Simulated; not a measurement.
## SiC: geometry relaxation (part 3 of 3)

SiC (slab, 40 atoms in the cell); DFT PBE+D3(BJ), scalar-relativistic, plane waves, PAW, no spin polarisation; cutoff 420 eV, 3×2×1 k-mesh, Gaussian smearing of 0.05 eV. The structure derives from an entry of the Crystallography Open Database. The input holds or restrains some coordinates. It belongs to a series of runs on one base structure; here: clean slab, lower planes held.

Trajectory as extended XYZ, continued:
```
40
Lattice="6.1500 0.0000 0.0000 0.0000 8.6974 0.0000 0.0000 0.0000 22.1500" Properties=species:S:1:pos:R:3:forces:R:3 step=2 energy=-17729.32405
Si    1.5375    6.5231    8.0000    0.0000  -2.8496   1.6377
Si    1.5375    2.1744    8.0000    0.0000  -2.8496   1.6377
Si    4.6125    6.5231    8.0000    0.0000  -2.8496   1.6377
Si    4.6125    2.1744    8.0000    0.0000  -2.8496   1.6377
C     3.0750    1.0872    8.0000    0.0000   1.8474  -0.5509
C     3.0750    5.4359    8.0000    0.0000   1.8474  -0.5509
C     0.0000    1.0872    8.0000    0.0000   1.8474  -0.5509
C     0.0000    5.4359    8.0000    0.0000   1.8474  -0.5509
Si    3.0750    4.3487    9.5375    0.0000   0.3747  -0.8028
Si    3.0750    0.0000    9.5375    0.0000   0.3747  -0.8028
Si    0.0000    4.3487    9.5375    0.0000   0.3747  -0.8028
Si    0.0000    0.0000    9.5375    0.0000   0.3747  -0.8028
C     4.6125    7.6102    9.5375    0.0000   0.7959  -0.3536
C     4.6125    3.2615    9.5375    0.0000   0.7959  -0.3536
C     1.5375    7.6102    9.5375    0.0000   0.7959  -0.3536
C     1.5375    3.2615    9.5375    0.0000   0.7959  -0.3536
Si    4.6125    2.1553   11.0680    0.0000  -0.3455  -0.2184
Si    4.6125    6.5040   11.0680    0.0000  -0.3455  -0.2184
Si    1.5375    2.1553   11.0680    0.0000  -0.3455  -0.2184
Si    1.5375    6.5040   11.0680    0.0000  -0.3455  -0.2184
C     0.0000    5.4232   11.0860    0.0000   0.0993  -0.1035
C     0.0000    1.0745   11.0860    0.0000   0.0993  -0.1035
C     3.0750    5.4232   11.0860    0.0000   0.0993  -0.1035
C     3.0750    1.0745   11.0860    0.0000   0.0993  -0.1035
Si    0.0000    0.0083   12.6428    0.0000   0.0744   0.3331
Si    0.0000    4.3570   12.6428    0.0000   0.0744   0.3331
Si    3.0750    0.0083   12.6428    0.0000   0.0744   0.3331
Si    3.0750    4.3570   12.6428    0.0000   0.0744   0.3331
C     1.5375    3.2805   12.5867    0.0000   0.1455   0.7774
C     1.5375    7.6292   12.5867    0.0000   0.1455   0.7774
C     4.6125    3.2805   12.5867    0.0000   0.1455   0.7774
C     4.6125    7.6292   12.5867    0.0000   0.1455   0.7774
Si    1.5375    6.3873   14.0033    0.0000  -1.6283  -0.7392
Si    1.5375    2.0386   14.0033    0.0000  -1.6283  -0.7392
Si    4.6125    6.3873   14.0033    0.0000  -1.6283  -0.7392
Si    4.6125    2.0386   14.0033    0.0000  -1.6283  -0.7392
C     3.0750    1.0445   14.1931    0.0000   1.4868   0.0219
C     3.0750    5.3932   14.1931    0.0000   1.4868   0.0219
C     0.0000    1.0445   14.1931    0.0000   1.4868   0.0219
C     0.0000    5.3932   14.1931    0.0000   1.4868   0.0219
40
Lattice="6.1500 0.0000 0.0000 0.0000 8.6974 0.0000 0.0000 0.0000 22.1500" Properties=species:S:1:pos:R:3:forces:R:3 step=3 energy=-17729.88659
Si    1.5375    6.5231    8.0000    0.0000  -2.8516   1.6912
Si    1.5375    2.1744    8.0000    0.0000  -2.8516   1.6912
Si    4.6125    6.5231    8.0000    0.0000  -2.8516   1.6912
Si    4.6125    2.1744    8.0000    0.0000  -2.8516   1.6912
C     3.0750    1.0872    8.0000    0.0000   1.8374  -0.5755
C     3.0750    5.4359    8.0000    0.0000   1.8374  -0.5755
C     0.0000    1.0872    8.0000    0.0000   1.8374  -0.5755
C     0.0000    5.4359    8.0000    0.0000   1.8374  -0.5755
Si    3.0750    4.3487    9.5375    0.0000   0.2387  -0.7194
Si    3.0750    0.0000    9.5375    0.0000   0.2387  -0.7194
Si    0.0000    4.3487    9.5375    0.0000   0.2387  -0.7194
Si    0.0000    0.0000    9.5375    0.0000   0.2387  -0.7194
C     4.6125    7.6102    9.5375    0.0000   0.6808  -0.2923
C     4.6125    3.2615    9.5375    0.0000   0.6808  -0.2923
C     1.5375    7.6102    9.5375    0.0000   0.6808  -0.2923
C     1.5375    3.2615    9.5375    0.0000   0.6808  -0.2923
Si    4.6125    2.1340   11.0648    0.0000   0.1854   0.0175
Si    4.6125    6.4827   11.0648    0.0000   0.1854   0.0175
Si    1.5375    2.1340   11.0648    0.0000   0.1854   0.0175
Si    1.5375    6.4827   11.0648    0.0000   0.1854   0.0175
C     0.0000    5.4026   11.0952    0.0000   0.0342   0.0132
C     0.0000    1.0539   11.0952    0.0000   0.0342   0.0132
C     3.0750    5.4026   11.0952    0.0000   0.0342   0.0132
C     3.0750    1.0539   11.0952    0.0000   0.0342   0.0132
Si    0.0000   -0.0064   12.6916    0.0000  -0.4511  -0.0594
Si    0.0000    4.3423   12.6916    0.0000  -0.4511  -0.0594
Si    3.0750   -0.0064   12.6916    0.0000  -0.4511  -0.0594
Si    3.0750    4.3423   12.6916    0.0000  -0.4511  -0.0594
C     1.5375    3.2620   12.6430    0.0000   0.0090  -0.3021
C     1.5375    7.6107   12.6430    0.0000   0.0090  -0.3021
C     4.6125    3.2620   12.6430    0.0000   0.0090  -0.3021
C     4.6125    7.6107   12.6430    0.0000   0.0090  -0.3021
Si    1.5375    6.2446   13.8807    0.0000   0.4696   0.4854
Si    1.5375    1.8959   13.8807    0.0000   0.4696   0.4854
Si    4.6125    6.2446   13.8807    0.0000   0.4696   0.4854
Si    4.6125    1.8959   13.8807    0.0000   0.4696   0.4854
C     3.0750    1.0737   14.2070    0.0000  -0.1525  -0.2583
C     3.0750    5.4224   14.2070    0.0000  -0.1525  -0.2583
C     0.0000    1.0737   14.2070    0.0000  -0.1525  -0.2583
C     0.0000    5.4224   14.2070    0.0000  -0.1525  -0.2583
40
Lattice="6.1500 0.0000 0.0000 0.0000 8.6974 0.0000 0.0000 0.0000 22.1500" Properties=species:S:1:pos:R:3:forces:R:3 step=4 energy=-17729.96812
Si    1.5375    6.5231    8.0000    0.0000  -2.8650   1.6451
Si    1.5375    2.1744    8.0000    0.0000  -2.8650   1.6451
Si    4.6125    6.5231    8.0000    0.0000  -2.8650   1.6451
Si    4.6125    2.1744    8.0000    0.0000  -2.8650   1.6451
C     3.0750    1.0872    8.0000    0.0000   1.8402  -0.5685
C     3.0750    5.4359    8.0000    0.0000   1.8402  -0.5685
C     0.0000    1.0872    8.0000    0.0000   1.8402  -0.5685
C     0.0000    5.4359    8.0000    0.0000   1.8402  -0.5685
Si    3.0750    4.3487    9.5375    0.0000   0.3493  -0.7721
Si    3.0750    0.0000    9.5375    0.0000   0.3493  -0.7721
Si    0.0000    4.3487    9.5375    0.0000   0.3493  -0.7721
Si    0.0000    0.0000    9.5375    0.0000   0.3493  -0.7721
C     4.6125    7.6102    9.5375    0.0000   0.7503  -0.2984
C     4.6125    3.2615    9.5375    0.0000   0.7503  -0.2984
C     1.5375    7.6102    9.5375    0.0000   0.7503  -0.2984
C     1.5375    3.2615    9.5375    0.0000   0.7503  -0.2984
Si    4.6125    2.1493   11.0671    0.0000  -0.3013  -0.1658
Si    4.6125    6.4980   11.0671    0.0000  -0.3013  -0.1658
Si    1.5375    2.1493   11.0671    0.0000  -0.3013  -0.1658
Si    1.5375    6.4980   11.0671    0.0000  -0.3013  -0.1658
C     0.0000    5.4108   11.0896    0.0000   0.0083   0.1543
C     0.0000    1.0621   11.0896    0.0000   0.0083   0.1543
C     3.0750    5.4108   11.0896    0.0000   0.0083   0.1543
C     3.0750    1.0621   11.0896    0.0000   0.0083   0.1543
Si    0.0000   -0.0245   12.6752    0.0000   0.4294  -0.0642
Si    0.0000    4.3242   12.6752    0.0000   0.4294  -0.0642
Si    3.0750   -0.0245   12.6752    0.0000   0.4294  -0.0642
Si    3.0750    4.3242   12.6752    0.0000   0.4294  -0.0642
C     1.5375    3.2684   12.6209    0.0000  -0.0108   0.1758
C     1.5375    7.6171   12.6209    0.0000  -0.0108   0.1758
C     4.6125    3.2684   12.6209    0.0000  -0.0108   0.1758
C     4.6125    7.6171   12.6209    0.0000  -0.0108   0.1758
Si    1.5375    6.3032   13.9254    0.0000  -0.2349  -0.0917
Si    1.5375    1.9545   13.9254    0.0000  -0.2349  -0.0917
Si    4.6125    6.3032   13.9254    0.0000  -0.2349  -0.0917
Si    4.6125    1.9545   13.9254    0.0000  -0.2349  -0.0917
C     3.0750    1.0907   14.1722    0.0000   0.0340  -0.0144
C     3.0750    5.4394   14.1722    0.0000   0.0340  -0.0144
C     0.0000    1.0907   14.1722    0.0000   0.0340  -0.0144
C     0.0000    5.4394   14.1722    0.0000   0.0340  -0.0144
40
Lattice="6.1500 0.0000 0.0000 0.0000 8.6974 0.0000 0.0000 0.0000 22.1500" Properties=species:S:1:pos:R:3:forces:R:3 step=5 energy=-17729.99592
Si    1.5375    6.5231    8.0000    0.0000  -2.8628   1.6427
Si    1.5375    2.1744    8.0000    0.0000  -2.8628   1.6427
Si    4.6125    6.5231    8.0000    0.0000  -2.8628   1.6427
Si    4.6125    2.1744    8.0000    0.0000  -2.8628   1.6427
C     3.0750    1.0872    8.0000    0.0000   1.8339  -0.5574
C     3.0750    5.4359    8.0000    0.0000   1.8339  -0.5574
C     0.0000    1.0872    8.0000    0.0000   1.8339  -0.5574
C     0.0000    5.4359    8.0000    0.0000   1.8339  -0.5574
Si    3.0750    4.3487    9.5375    0.0000   0.2971  -0.7842
Si    3.0750    0.0000    9.5375    0.0000   0.2971  -0.7842
Si    0.0000    4.3487    9.5375    0.0000   0.2971  -0.7842
Si    0.0000    0.0000    9.5375    0.0000   0.2971  -0.7842
C     4.6125    7.6102    9.5375    0.0000   0.7178  -0.3099
C     4.6125    3.2615    9.5375    0.0000   0.7178  -0.3099
C     1.5375    7.6102    9.5375    0.0000   0.7178  -0.3099
C     1.5375    3.2615    9.5375    0.0000   0.7178  -0.3099
Si    4.6125    2.1381   11.0598    0.0000   0.0055   0.0094
Si    4.6125    6.4868   11.0598    0.0000   0.0055   0.0094
Si    1.5375    2.1381   11.0598    0.0000   0.0055   0.0094
Si    1.5375    6.4868   11.0598    0.0000   0.0055   0.0094
C     0.0000    5.4078   11.0916    0.0000  -0.0087   0.0022
C     0.0000    1.0591   11.0916    0.0000  -0.0087   0.0022
C     3.0750    5.4078   11.0916    0.0000  -0.0087   0.0022
C     3.0750    1.0591   11.0916    0.0000  -0.0087   0.0022
Si    0.0000   -0.0156   12.6729    0.0000  -0.0107   0.0075
Si    0.0000    4.3331   12.6729    0.0000  -0.0107   0.0075
Si    3.0750   -0.0156   12.6729    0.0000  -0.0107   0.0075
Si    3.0750    4.3331   12.6729    0.0000  -0.0107   0.0075
C     1.5375    3.2655   12.6247    0.0000   0.0134   0.0011
C     1.5375    7.6142   12.6247    0.0000   0.0134   0.0011
C     4.6125    3.2655   12.6247    0.0000   0.0134   0.0011
C     4.6125    7.6142   12.6247    0.0000   0.0134   0.0011
Si    1.5375    6.2863   13.9132    0.0000   0.0167  -0.0012
Si    1.5375    1.9376   13.9132    0.0000   0.0167  -0.0012
Si    4.6125    6.2863   13.9132    0.0000   0.0167  -0.0012
Si    4.6125    1.9376   13.9132    0.0000   0.0167  -0.0012
C     3.0750    1.0845   14.1743    0.0000  -0.0012  -0.0109
C     3.0750    5.4332   14.1743    0.0000  -0.0012  -0.0109
C     0.0000    1.0845   14.1743    0.0000  -0.0012  -0.0109
C     0.0000    5.4332   14.1743    0.0000  -0.0012  -0.0109
40
Lattice="6.1500 0.0000 0.0000 0.0000 8.6974 0.0000 0.0000 0.0000 22.1500" Properties=species:S:1:pos:R:3:forces:R:3 step=6 energy=-17729.99592
Si    1.5375    6.5231    8.0000    0.0000  -2.8636   1.6432
Si    1.5375    2.1744    8.0000    0.0000  -2.8636   1.6432
Si    4.6125    6.5231    8.0000    0.0000  -2.8636   1.6432
Si    4.6125    2.1744    8.0000    0.0000  -2.8636   1.6432
C     3.0750    1.0872    8.0000    0.0000   1.8340  -0.5586
C     3.0750    5.4359    8.0000    0.0000   1.8340  -0.5586
C     0.0000    1.0872    8.0000    0.0000   1.8340  -0.5586
C     0.0000    5.4359    8.0000    0.0000   1.8340  -0.5586
Si    3.0750    4.3487    9.5375    0.0000   0.2974  -0.7842
Si    3.0750    0.0000    9.5375    0.0000   0.2974  -0.7842
Si    0.0000    4.3487    9.5375    0.0000   0.2974  -0.7842
Si    0.0000    0.0000    9.5375    0.0000   0.2974  -0.7842
C     4.6125    7.6102    9.5375    0.0000   0.7178  -0.3097
C     4.6125    3.2615    9.5375    0.0000   0.7178  -0.3097
C     1.5375    7.6102    9.5375    0.0000   0.7178  -0.3097
C     1.5375    3.2615    9.5375    0.0000   0.7178  -0.3097
Si    4.6125    2.1381   11.0598    0.0000   0.0053   0.0094
Si    4.6125    6.4868   11.0598    0.0000   0.0053   0.0094
Si    1.5375    2.1381   11.0598    0.0000   0.0053   0.0094
Si    1.5375    6.4868   11.0598    0.0000   0.0053   0.0094
C     0.0000    5.4078   11.0916    0.0000  -0.0085   0.0029
C     0.0000    1.0591   11.0916    0.0000  -0.0085   0.0029
C     3.0750    5.4078   11.0916    0.0000  -0.0085   0.0029
C     3.0750    1.0591   11.0916    0.0000  -0.0085   0.0029
Si    0.0000   -0.0156   12.6729    0.0000  -0.0104   0.0073
Si    0.0000    4.3331   12.6729    0.0000  -0.0104   0.0073
Si    3.0750   -0.0156   12.6729    0.0000  -0.0104   0.0073
Si    3.0750    4.3331   12.6729    0.0000  -0.0104   0.0073
C     1.5375    3.2655   12.6247    0.0000   0.0127   0.0017
C     1.5375    7.6142   12.6247    0.0000   0.0127   0.0017
C     4.6125    3.2655   12.6247    0.0000   0.0127   0.0017
C     4.6125    7.6142   12.6247    0.0000   0.0127   0.0017
Si    1.5375    6.2863   13.9132    0.0000   0.0168  -0.0012
Si    1.5375    1.9376   13.9132    0.0000   0.0168  -0.0012
Si    4.6125    6.2863   13.9132    0.0000   0.0168  -0.0012
Si    4.6125    1.9376   13.9132    0.0000   0.0168  -0.0012
C     3.0750    1.0845   14.1743    0.0000  -0.0014  -0.0108
C     3.0750    5.4332   14.1743    0.0000  -0.0014  -0.0108
C     0.0000    1.0845   14.1743    0.0000  -0.0014  -0.0108
C     0.0000    5.4332   14.1743    0.0000  -0.0014  -0.0108
```

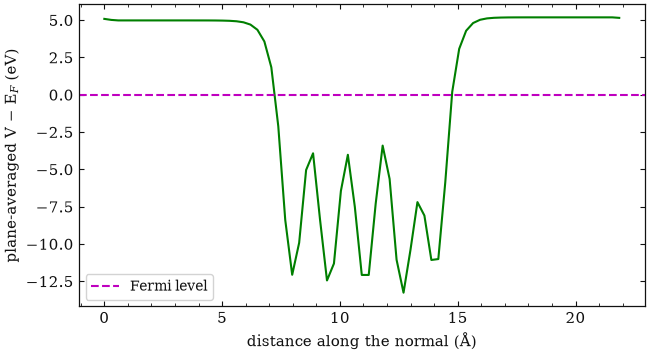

Fig. 1: Plane average of the electrostatic potential energy of an electron across the cell, from the Fermi level. The vacuum level lies 5.19 eV above the Fermi level on the upper side and 4.98 eV on the lower.

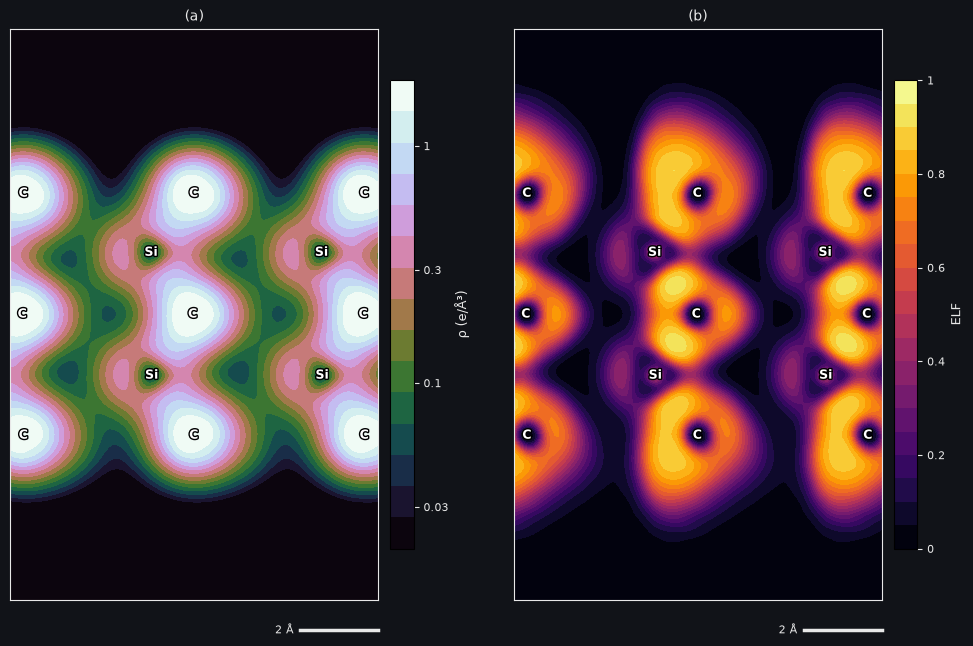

Fig. 2: (a) valence electron density; (b) ELF on the (100) plane of the calculation cell, a cut from vacuum to vacuum. Si–C (1.86 Å): ρ at the midpoint is about 0.85 e/Å³; the ELF peaks at about 0.85 between the atoms, which marks a covalent bond. Si–C (1.88 Å): ρ at the midpoint is about 0.83 e/Å³; the ELF peaks at about 0.90 between the atoms (a covalent bond). The density dies away to nearly zero in the vacuum. The fields are those of the smooth PAW valence density.

Key numbers:

```csv
quantity,value
outcome,converged under the restraints of the input
electrons treated,160
free energy,−17729.9959 eV
"vacuum level above the Fermi level, top face",5.19 eV
"vacuum level above the Fermi level, bottom face",4.98 eV
Fermi energy,0.267 eV
gap on the k-point mesh,0.01 eV
final volume,1184.78 Å³
vacuum level above the Fermi level (upper face),5.19 eV
"largest force (length of the vector) at the end, held atoms and coordinates included",3.302 eV/Å
hardware,"4 threads of Intel Xeon (Sapphire Rapids), 32 GiB of memory available, shared host"
wall time,89 s (CPU time 4.8 min)
peak memory,2.4 GiB
```

Notes:

The program warns: the exchange-correlation potential is rough where the density is thin.
